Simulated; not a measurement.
```
CELL_PARAMETERS angstrom
3.19500 0.00000 0.00000
-1.59750 2.76695 0.00000
0.00000 0.00000 5.30300
ATOMIC_POSITIONS crystal
Li 0.66667 0.33333 0.39100
Li 0.33333 0.66667 0.60900
Mn 0.00000 0.00000 0.00000
O 0.33333 0.66667 0.24900
O 0.66667 0.33333 0.75100
```

Space group P-3m1; not relaxed (largest force 0.9 eV/Å); the calculation finds a residual pressure of about 2 GPa at this fixed cell; spin-polarised. Effective Hubbard U: 3.9 eV on Mn d.

The calculation used an electronic-structure code, DFT PBE+U, scalar-relativistic, plane waves, PAW.

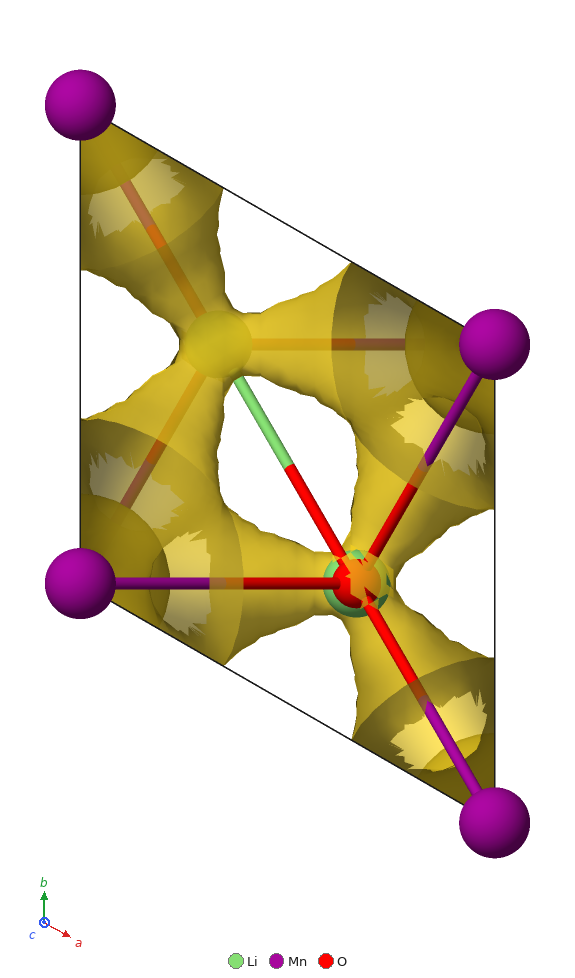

Li₂MnO₂. Where the extra electron sits when 0.5 electron is added to the 5-atom cell of the calculation (uniform compensating background, atoms fixed); the change of density for each carrier, counted positive where the carrier is: yellow surfaces at +0.03, none at −0.03 1/Å³, in the conventional cell seen along the c axis (the regions close to the nuclei are left out). Cores are masked to 0.8 Å (Li), 0.9 Å (Mn) and 0.6 Å (O).

In a PAW calculation such maps are meaningful between the atoms, not at the nuclei.

### Describe the change of density.

Summed over atomic cells sized by the Bader volumes, the added electron divides as O about 55 %, Mn about 35 % and Li little; the most favoured element is Mn, which fills 20 % of the volume.
Over the whole cell, outside the cores, it is densest at the edge of the masked core of Mn.
The counter-flow of charge adds up to under 0.1 e for each carrier.
These are shares of the net change, screening included; the states that take the carrier can be more concentrated.
This is very heavy doping, far beyond the dilute limit.
The cell's moment goes from 5.00 to 4.73 μB.

Cost: of two timed runs behind this (inputs of 5 atoms), the shorter took 37 s of wall time and the longer 39 s, on 2 threads of Arm Neoverse N1. Launch command: `dft run input.yaml --threads 2 --pin off --max-ram 4096MiB --backend cpu --events-out ev --progress --plain --runs-dir out`. The hosts were shared, so the times are rough. The program was a development build.
